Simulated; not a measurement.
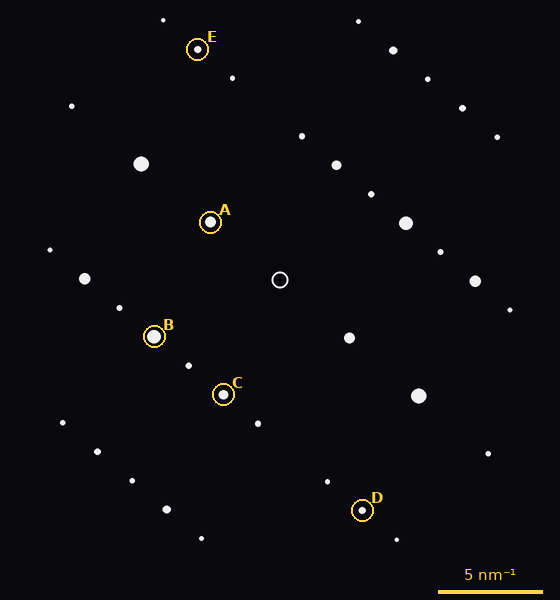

Simulated selected-area electron diffraction pattern (80 kV, kinematic approximation, thin crystal, B = 0.5 Å² for all atoms). The zone axis points towards the electron source and the pattern is seen from the source side.

The sample is Ti2O3, space group R-3c (No. 167), a = 5.09 Å, c = 13.77 Å (hexagonal axes). Structure: the end point of a relaxation with the program, DFT r2SCAN, scalar-relativistic, plane waves, PAW.

```
Ti O
1.0
     5.09439    0.00000    0.00000
    -2.54720    4.41187    0.00000
     0.00000    0.00000   13.76633
Ti O
12 18
Direct
  0.00000 0.00000 0.34410
  0.66667 0.33333 0.48923
  0.33333 0.66667 0.32256
  0.66667 0.33333 0.17744
  0.66667 0.33333 0.67744
  0.33333 0.66667 0.82256
  0.00000 0.00000 0.65590
  0.33333 0.66667 0.51077
  0.33333 0.66667 0.01077
  0.00000 0.00000 0.15590
  0.66667 0.33333 0.98923
  0.00000 0.00000 0.84410
  0.31452 0.00000 0.25000
  0.00000 0.31452 0.25000
  0.68548 0.68548 0.25000
  0.01881 0.66667 0.41667
  0.33333 0.35214 0.41667
  0.64786 0.98119 0.41667
  0.98119 0.33333 0.58333
  0.66667 0.64786 0.58333
  0.35214 0.01881 0.58333
  0.68548 0.00000 0.75000
  0.00000 0.68548 0.75000
  0.31452 0.31452 0.75000
  0.64786 0.66667 0.91667
  0.33333 0.98119 0.91667
  0.01881 0.35214 0.91667
  0.35214 0.33333 0.08333
  0.66667 0.01881 0.08333
  0.98119 0.64786 0.08333
```

Spot A is indexed 0 0 -6 and spot B -1 3 -4.

What are the indices of the remaining marked spots?

C = −A + B = -1 3 2 (d = 1.621 Å). D = −3A + B = -1 3 14 (d = 0.847 Å). E = 3A − B = 1 -3 -14 (d = 0.847 Å).

Which zone axis is this?

The cross product of A and B is parallel to [310]; every spot obeys hu + kv + lw = 0.

What are the spacings of A and B and the angle between them?

d(A) = 2.294 Å, d(B) = 1.501 Å, and the angle is 64.1°.

The r2SCAN cell relaxation behind this (10 atoms in its input) took 1.7 min (wall time) on 4 threads of Intel Xeon 6975P-C (Granite Rapids), with a peak memory of 1.4 GiB. Command: `dft run input.yaml --threads 4 --pin off --max-ram 8192MiB --backend cpu --events-out ev --progress --plain --runs-dir out`. The host was shared, and the program was a development build.
